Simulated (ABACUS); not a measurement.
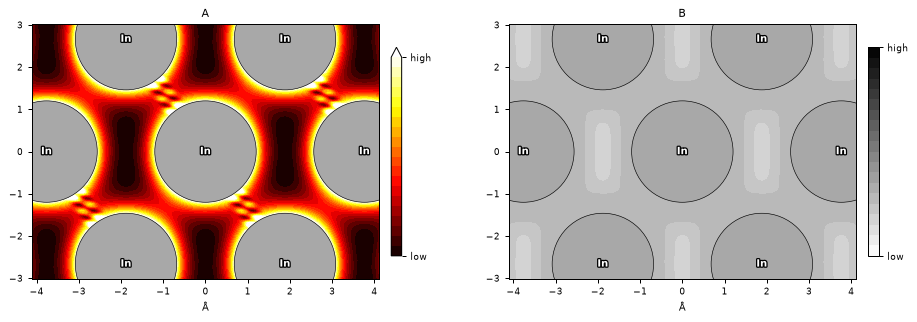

In: 2 fields on the (11̄0) plane of the conventional cell, with unlabelled colour scales. Grey discs cover the atomic cores.

Space group Im-3m; a structure from a database of computed crystals, not necessarily the ambient phase.

Computed with Kohn-Sham DFT of a periodic cell, PBE, PseudoDojo NC SR 0.4.1 PBE standard (ABACUS 3.10.1).

```
In
1.0
     3.76505    0.00000    0.00000
     0.00000    3.76505    0.00000
     0.00000    0.00000    3.76505
In
2
Direct
  0.00000 0.00000 0.00000
  0.50000 0.50000 0.50000
```

Q: Which field does each panel show? The fields are: electron localisation function and valence pseudo-density.

A: Panel A: valence pseudo-density. Panel B: electron localisation function. From the grid: In–In (3.26 Å): ρ at the midpoint is about 0.13 e/Å³; the ELF is about 0.30 at the midpoint (no shared electron pair shows on this line).

Timing: the PBE single point behind this needed 14 s of wall time on 4 MPI ranks of Intel Xeon Platinum 8259CL (Skylake/Cascade Lake). Launch command: `OMP_NUM_THREADS=1 mpirun -np 4 abacus > log`. The host was shared with other jobs.
